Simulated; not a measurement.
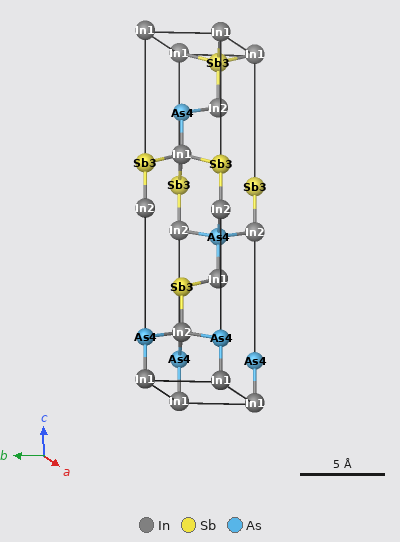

Figure 1. The structure (ball-and-stick view of the cell 3 times as large as that of the calculation, set on its symmetry axes, seen at an oblique angle; atoms are numbered from 1 in the order of the input). Near neighbours in the crystal (not all of them lie inside the picture): In has 1 As at 2.67 Å and 3 Sb at 2.82 Å; In has 3 As at 2.74 Å and 1 Sb at 2.88 Å; Sb has 4 In at 2.82 to 2.88 Å; As has 4 In at 2.67 to 2.74 Å.

**Two runs on In2SbAs**

System: In2SbAs (R3m, 4 atoms in the cell).
Method of run 1: DFT r2SCAN, scalar-relativistic, plane waves, PAW, no spin polarisation.

The structure derives from a Materials Project entry. Text and figures count atoms from 1; the logs count them from 0 in places.

### Input, run 1
```yaml
crystal:
  lattice:
    - [2.2698330372, 1.3104887151, 7.4013705548]
    - [-2.2698330372, 1.3104887151, 7.4013705548]
    - [0.0, -2.6209774301, 7.4013705548]
  atoms:
    - { symbol: In, position: [0.995089, 0.995089, 0.995089] }
    - { symbol: In, position: [0.504867, 0.504867, 0.504867] }
    - { symbol: Sb, position: [0.375309, 0.375309, 0.375309] }
    - { symbol: As, position: [0.874735, 0.874735, 0.874735] }
basis:
  ecutwfc: 500
kpoints:
  mp_grid: { grid: [6, 6, 6] }
hamiltonian:
  xc: r2scan
scf:
  occupations: { method: gaussian, width: 0.1 }
output:
  forces: true
  stress: true
  eigenvalues: true
```

Launched with:
```bash
dft run input.yaml --threads 1 --pin off --max-ram 2560MiB --backend cpu --events-out ev --progress --plain --runs-dir out
```

Hardware: 1 thread of Arm Neoverse V1, 24 GiB of memory available, shared host.

### Output, shortened to warnings, some set-up lines, iterations and results (run 1)
```
Basis set: ecut = 500 eV, 3369 PW (Γ), FFT grids on a1−a3, a2−a3, a3, exchange–correlation on 144×144×240 points (64 copies of the dense FFT grid, shifted against one another)
Symmetry: 6 space group operations
k-points: 32 of 216 (time reversal used)
Initial density: superposition of atomic densities (neutral atoms: chi_scale 0, normalization atom), corrected by the library's trained network
[...]
SCF iter   1: F=—  HF=-22588.455607 eV  |F-HF|=—  |Δ(HF+E_count)|=         —  Δρ=5.98e-3  dr2=3.29e-2  dr2_τ=1.18e-2  ethr=1.77e-3  ⟨swp⟩=6.5  Hψ=4801  notcnv=0
SCF iter   2: F=—  HF=-22588.463972 eV  |F-HF|=—  |Δ(HF+E_count)|=   8.36e-3  Δρ=2.47e-3  dr2=6.50e-3  dr2_τ=1.63e-4  ethr=5.88e-5  ⟨swp⟩=2.0  Hψ=2367  notcnv=0  defer=39
SCF iter   3: F=—  HF=-22588.464156 eV  |F-HF|=—  |Δ(HF+E_count)|=   1.84e-4  Δρ=7.66e-4  dr2=8.32e-4  dr2_τ=1.08e-5  ethr=1.16e-5  ⟨swp⟩=3.0  Hψ=1667  notcnv=0  defer=10
SCF iter   4: F=—  HF=-22588.464283 eV  |F-HF|=—  |Δ(HF+E_count)|=   1.27e-4  Δρ=1.74e-4  dr2=6.85e-5  dr2_τ=1.98e-6  ethr=1.48e-6  ⟨swp⟩=2.0  Hψ=1935  notcnv=0  defer=10
SCF iter   5: F=—  HF=-22588.464262 eV  |F-HF|=—  |Δ(HF+E_count)|=   2.14e-5  Δρ=7.46e-5  dr2=8.93e-6  dr2_τ=1.94e-7  ethr=1.22e-7  ⟨swp⟩=2.0  Hψ=1935  notcnv=0  defer=10
SCF iter   6: F=—  HF=-22588.464267 eV  |F-HF|=—  |Δ(HF+E_count)|=   5.76e-6  Δρ=1.84e-5  dr2=9.12e-7  dr2_τ=1.01e-8  ethr=1.59e-8  ⟨swp⟩=3.0  Hψ=1779  notcnv=0  defer=10
SCF iter   7: F=-22588.464268 eV  HF=-22588.464268 eV  |F-HF|=2.29e-8  |Δ(HF+E_count)|=   2.96e-7  Δρ=6.32e-6  dr2=7.10e-8  dr2_τ=1.68e-9  ethr=1.79e-10  ⟨swp⟩=7.0  Hψ=5238  …
SCF 1 converged in 7 iterations: F = -22588.464268 eV  dr2 = 7.10e-8
SCF converged after 7 iterations
Free energy (F): -22588.464268 eV
Harris-Foulkes:  -22588.464268 eV  (|F-HF|=2.29e-8)
Internal energy: -22588.463308 eV  (E = F + TS)
E sigma→0 (E₀):  -22588.463788 eV
Entropy (-TS):   -0.000960 eV (-0.240 meV/atom)
Fermi energy:    6.709986 eV
--- Per-component energies (eV) ---
  E_band       = -653.415995
  E_kinetic    = 792.724066
  E_local      = -6692.572815  (includes V_loc(G=0)·N_el)
  E_nonlocal   = 429.285237
  E_hartree    = 3052.388399
  E_xc         = -601.245816
  E_vxc        = -397.608942  (∫ρ·V_xc dr)
  E_paw        = -14820.598255  (= ΣΔE_a)
  E_vpaw       = -916.124159  (= ΣTr[D̂ρ^β])
  E_aug_tail   = 0.000009  (compensation charges beyond the density's cutoff)
  E_vtau       = 26.113371  (kinetic-family band-sum trace: ∫τ·v_τ [+ j·A + Jᵃ·Aᵃ] dr)
  E_ewald      = -4749.423854
  E_core_change = 0.979721  (= ΣΔE_core)
  E_smearing   = -0.000960  (= −TS)
  E_closure    = 0.000000  (closes the sum)
  Σ components = -22588.464268   (vs F -22588.464268, Δ=0.00e0)
--- Forces (eV/Å), atoms counted from 1 ---
  atom   1  In    -0.00000000     0.00000000     0.03054174
  atom   2  In    -0.00000000    -0.00000000    -0.04140945
  atom   3  Sb     0.00000000    -0.00000000    -0.00213420
  atom   4  As     0.00000000     0.00000000     0.01298970
  max |Σ_I F_I| component: 1.22e-5 eV/Å
--- Stress (GPa, compression-positive) ---
       -1.668230       0.000000       0.000000
        0.000000      -1.668230       0.000000
        0.000000       0.000000      -1.620301
  P = ⅓ Tr σ = -1.6523 GPa (-16.523 kbar)
```

For run 2 the input was changed thus:
```diff
-  mp_grid: { grid: [6, 6, 6] }
+  mp_grid: { grid: [12, 12, 12] }
+  populations: true
```

What does this change do to the results?

The free energy of run 2 is 3.7 meV per atom lower, which measures how much it depends on this numerical setting. The number of SCF iterations is the same. The irreducible k-points go from 32 to 189. On the same kind of shared host run 2 took about 6.3 times as long.

### Output, shortened to warnings, some set-up lines, iterations and results (run 2)
```
Basis set: ecut = 500 eV, 3369 PW (Γ), FFT grids on a1−a3, a2−a3, a3, exchange–correlation on 144×144×240 points (64 copies of the dense FFT grid, shifted against one another)
Symmetry: 6 space group operations
k-points: 189 of 1728 (time reversal used)
Initial density: superposition of atomic densities (neutral atoms: chi_scale 0, normalization atom), corrected by the library's trained network
[...]
SCF iter   1: F=—  HF=-22588.471216 eV  |F-HF|=—  |Δ(HF+E_count)|=         —  Δρ=5.97e-3  dr2=3.43e-2  dr2_τ=1.17e-2  ethr=1.77e-3  ⟨swp⟩=6.6  Hψ=28420  notcnv=0
SCF iter   2: F=—  HF=-22588.478700 eV  |F-HF|=—  |Δ(HF+E_count)|=   7.48e-3  Δρ=2.43e-3  dr2=6.64e-3  dr2_τ=1.65e-4  ethr=6.13e-5  ⟨swp⟩=2.0  Hψ=14015  notcnv=0  defer=263
SCF iter   3: F=—  HF=-22588.478797 eV  |F-HF|=—  |Δ(HF+E_count)|=   9.67e-5  Δρ=7.70e-4  dr2=8.61e-4  dr2_τ=1.05e-5  ethr=1.19e-5  ⟨swp⟩=2.8  Hψ=9169  notcnv=0  defer=264
SCF iter   4: F=—  HF=-22588.478928 eV  |F-HF|=—  |Δ(HF+E_count)|=   1.31e-4  Δρ=1.68e-4  dr2=6.80e-5  dr2_τ=2.00e-6  ethr=1.54e-6  ⟨swp⟩=2.0  Hψ=11425  notcnv=0  defer=264
SCF iter   5: F=—  HF=-22588.478904 eV  |F-HF|=—  |Δ(HF+E_count)|=   2.38e-5  Δρ=7.67e-5  dr2=9.21e-6  dr2_τ=1.99e-7  ethr=1.21e-7  ⟨swp⟩=2.0  Hψ=11438  notcnv=0  defer=273
SCF iter   6: F=—  HF=-22588.478910 eV  |F-HF|=—  |Δ(HF+E_count)|=   5.75e-6  Δρ=1.84e-5  dr2=8.96e-7  dr2_τ=1.07e-8  ethr=1.64e-8  ⟨swp⟩=2.8  Hψ=10172  notcnv=0  defer=275
SCF iter   7: F=-22588.478910 eV  HF=-22588.478910 eV  |F-HF|=1.83e-8  |Δ(HF+E_count)|=   3.09e-7  Δρ=6.41e-6  dr2=7.43e-8  dr2_τ=1.71e-9  ethr=1.79e-10  ⟨swp⟩=9.4  Hψ=35230  …
SCF 1 converged in 7 iterations: F = -22588.478910 eV  dr2 = 7.43e-8
SCF converged after 7 iterations
Free energy (F): -22588.478910 eV
Harris-Foulkes:  -22588.478910 eV  (|F-HF|=1.83e-8)
Internal energy: -22588.478513 eV  (E = F + TS)
E sigma→0 (E₀):  -22588.478711 eV
Entropy (-TS):   -0.000397 eV (-0.099 meV/atom)
Fermi energy:    6.712956 eV
--- Per-component energies (eV) ---
  E_band       = -653.609959
  E_kinetic    = 792.664439
  E_local      = -6692.333165  (includes V_loc(G=0)·N_el)
  E_nonlocal   = 429.249460
  E_hartree    = 3052.167598
  E_xc         = -601.252879
  E_vxc        = -397.623071  (∫ρ·V_xc dr)
  E_paw        = -14820.529842  (= ΣΔE_a)
  E_vpaw       = -916.011244  (= ΣTr[D̂ρ^β])
  E_aug_tail   = 0.000009  (compensation charges beyond the density's cutoff)
  E_vtau       = 26.119007  (kinetic-family band-sum trace: ∫τ·v_τ [+ j·A + Jᵃ·Aᵃ] dr)
  E_ewald      = -4749.423854
  E_core_change = 0.979721  (= ΣΔE_core)
  E_smearing   = -0.000397  (= −TS)
  E_closure    = -0.000000  (closes the sum)
  Σ components = -22588.478910   (vs F -22588.478910, Δ=0.00e0)
--- Forces (eV/Å), atoms counted from 1 ---
  atom   1  In    -0.00000000     0.00000000     0.03403869
  atom   2  In    -0.00000000    -0.00000000    -0.05278040
  atom   3  Sb     0.00000000     0.00000000     0.00245132
  atom   4  As     0.00000000     0.00000000     0.01627960
  max |Σ_I F_I| component: 1.08e-5 eV/Å
--- Stress (GPa, compression-positive) ---
       -1.705796       0.000000       0.000000
        0.000000      -1.705796       0.000000
        0.000000       0.000000      -1.593818
  P = ⅓ Tr σ = -1.6685 GPa (-16.685 kbar)
--- Löwdin populations: 4 sites ---
  site symbol       q [e]
     0     In     12.9230
     1     In     12.7307
     2     Sb     14.9865
     3     As     15.2805
  spilling = 0.001414 (of n_electrons = 56.000000)
```

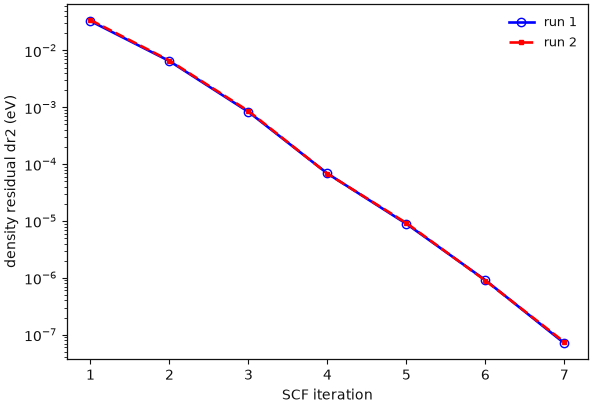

Figure 2. Convergence of the two runs: density residual dr2 against the SCF iteration. Run 1 takes 7 iterations in all, and run 2 takes 7.

### The two runs side by side

```csv
quantity,run 1,run 2
outcome,converged,converged
free energy per atom (eV),−5647.1161,−5647.1197
gap on the mesh (eV),0.00,0.00
pressure (GPa),−1.65,−1.67
largest force (eV/Å),0.041,0.053
SCF iterations,7,7
irreducible k-points,32,189
plane waves at Γ,3369,3369
wall time (shared host),30 s,3.1 min
```
